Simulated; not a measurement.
Consider GaP.

Space group P6_3mc; the calculation finds a residual pressure of about 2 GPa at this fixed cell. This isn't the usual form at ambient conditions. The cell comes from a database of computed structures, not from a measurement.

```
Ga P
1.0
     3.84172    0.00000    0.00000
    -1.92086    3.32703    0.00000
     0.00000    0.00000    6.33293
Ga P
2 2
Direct
  0.66667 0.33333 0.50005
  0.33333 0.66667 0.00005
  0.66667 0.33333 0.87395
  0.33333 0.66667 0.37395
```

All numbers below come from DFT PBE, scalar-relativistic, plane waves, PAW.

Q: What makes up the frontier states of this crystal?

A: It is gapped, with a Kohn–Sham gap of 1.4 eV on the k-point mesh. The top of the valence band: P 3p (85 %) and Ga 4p (15 %) by Löwdin projection on a minimal orbital set; in space P about 80 % and Ga about 20 %. The bottom of the conduction band: Ga 4p (35 %), Ga 4s (30 %) and P 3s (20 %) by Löwdin projection on a minimal orbital set; in space P about 65 % and Ga about 35 %. The two measures disagree here: the projection uses a minimal set of atomic orbitals, while the spatial cells share out diffuse density by volume.

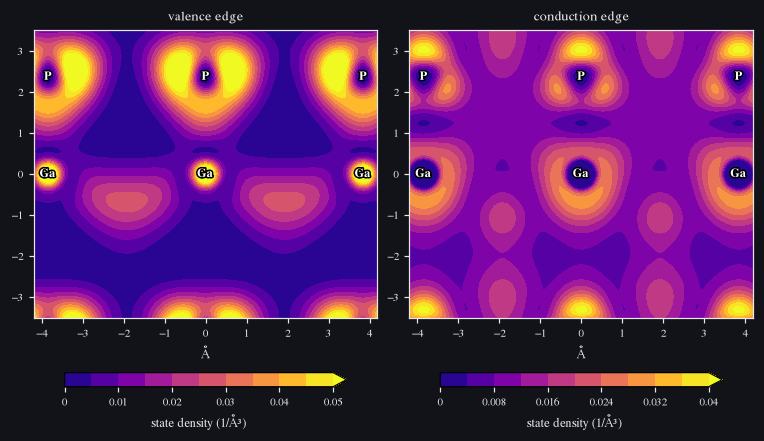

Computed densities of these states (windows −0.6 to 0.0 eV and +1.4 to +2.0 eV about the valence-band maximum) on the (010) plane of the conventional cell.

Core electrons are frozen (PAW), so the fields are smoothed inside the atomic spheres.

Cost of the run: 8.3 s on 2 threads of Intel(R) Xeon(R) Platinum 8259CL CPU @ 2.50GHz (Skylake/Cascade Lake) (shared host), peak memory 0.5 GiB.
